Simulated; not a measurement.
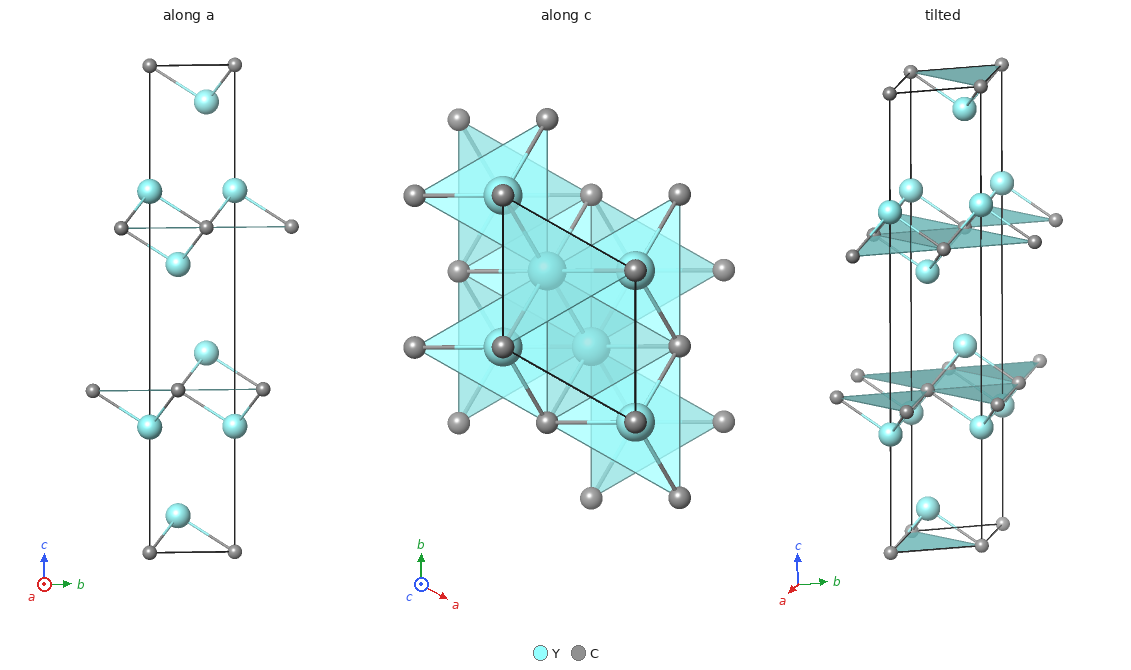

The crystal in a polyhedral representation, seen along the a axis, along the c axis and slightly off an axis. One drawn cell (a repeat of the simulation cell) is framed, with atoms on its boundary repeated. Some atoms of the next cells are drawn as well.

Size of the cell: a = 3.62 Å, b = 3.61 Å, c = 17.96 Å, α = 89.79°, β = 89.43°, γ = 119.57°.

Bonds shown: C–Y up to 3.13 Å (cut-off distances).

The composition is Y₂C.

What lies around Y?

Each Y has three C in a trigonal pyramidal arrangement at about 2.5 Å.

Does the bonding give isolated units, chains, sheets or a framework?

The contacts within bonding distance build Y2C layers parallel to (001).

Origin of the cell: a structure as deposited in the Crystallography Open Database. The cell was then strained or its atoms displaced on purpose. The program was used for an electronic-structure calculation on it.

The run behind this (3 atoms in its input) took 80 s of wall time on one thread of Intel Xeon 6975P-C (Granite Rapids), with a peak memory of 2 GiB. The host was shared with other jobs. The program was a development build.
